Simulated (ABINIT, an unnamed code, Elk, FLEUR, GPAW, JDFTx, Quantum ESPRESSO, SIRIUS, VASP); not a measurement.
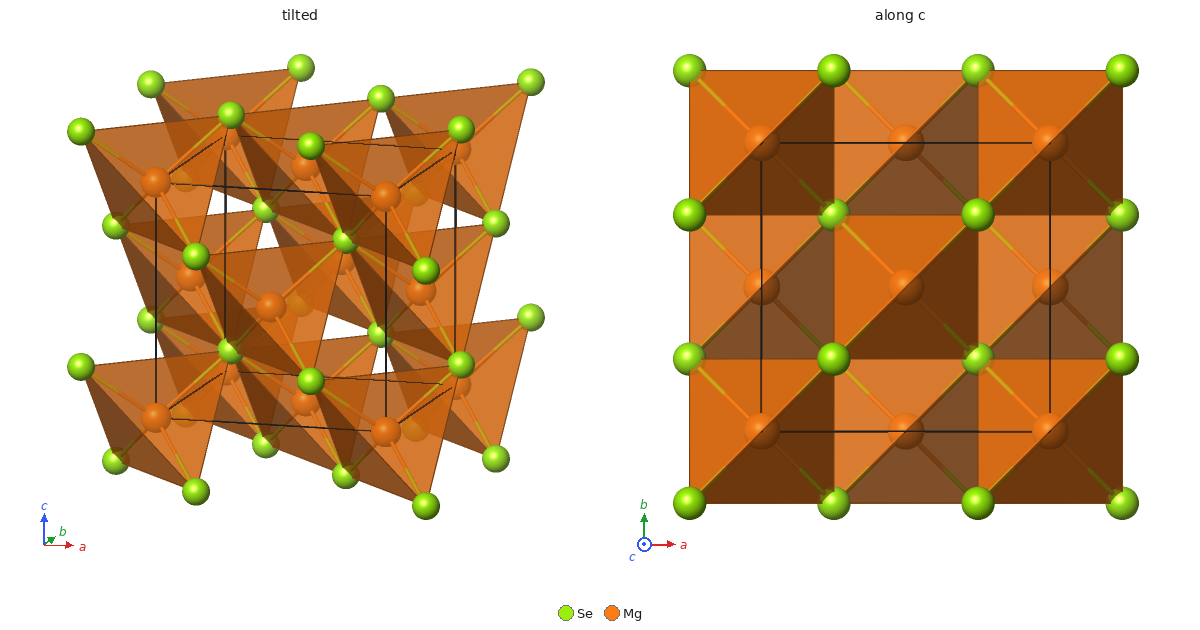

MgSe, zinc blende type, space group F-43m (No. 216), a = 5.938 Å, b = 5.938 Å, c = 5.938 Å, α = 90.00°, β = 90.00°, γ = 90.00°. Shown here is a polyhedral view of the crystal, taken slightly off an axis and along the c axis. Lines trace the edges of the conventional unit cell. Some neighbours outside the box are added. The cell is a structure listed in the Materials Project. It needn't be the stable form of this composition.

One fixed geometry in nine programs or potential sets. Alike in all runs: functional PBE; k mesh 8 × 8 × 8 on the run's cell of 2 atoms; occupations fermi-dirac, width 0.05 eV; no spin polarisation; no spin-orbit coupling. A dash marks a pressure that wasn't computed or isn't reliable.

| program | gap (eV) | pressure (GPa) |
| --- | --- | --- |
| GPAW (PAW data 1.2.1) | 2.68 | 1.4 |
| Quantum ESPRESSO (SSSP 1.3 efficiency) | ? | ? |
| VASP (PBE potentials, release 64 Se, Mg) | 2.66 | 1.3 |
| Elk (all-electron) | 2.66 | - |
| SIRIUS (PseudoDojo 0.4.1 standard) | 2.65 | 1.4 |
| unnamed-code LAPW (all-electron) | 2.66 | 1.4 |
| FLEUR (all-electron) | 2.66 | - |
| JDFTx (PseudoDojo 0.5 standard) | 2.65 | 1.4 |
| ABINIT (JTH PAW PBE v2.0) | 2.67 | 1.2 |

Question: What does Quantum ESPRESSO (SSSP 1.3 efficiency) give?

Answer: A gap of 2.66 eV and a pressure of 1.3 GPa. The other rows span 2.65 to 2.68 eV and 1.2 to 1.4 GPa.

Question: Is this cell larger or smaller than the equilibrium cell of this functional?

Answer: Smaller: all pressures given are positive (1.2 to 1.4 GPa), so its volume would grow, if only a little in a stiff crystal.

Gaps are the least found on the k-mesh, which can miss the band edges. Plane-wave pressures hold the error of each finite cutoff.

Cost of the runs:

- GPAW: started by `OMP_NUM_THREADS=1 python run.py`.
- Quantum ESPRESSO: started by `OMP_NUM_THREADS=1 pw.x -in pw.in > pw.out`.
- VASP: started by `mpirun -np 1 vasp_std > vasp.out`.
- Elk: started by `OMP_NUM_THREADS=4 elk`.
- unnamed code: 3 s of wall time on 1 thread of an AMD EPYC 9R45 (Zen 5), started by `dft run input.yaml --threads 1 --pin off --max-ram 3072MiB --backend cpu --events-out ev --progress --plain --runs-dir out`.
- FLEUR: started by `inpgen -f crystal.txt -profile fastHighL; fleur_MPI`.
- JDFTx: started by `jdftx -c 1 -i MgSe.in -o MgSe.out`.
- ABINIT: started by `abinit run.abi > log 2>&1`.

Timed once on a shared host, so it is rough. A time includes anything else that the run computed. The unnamed code was a development build. The version of Quantum ESPRESSO was 7.5.
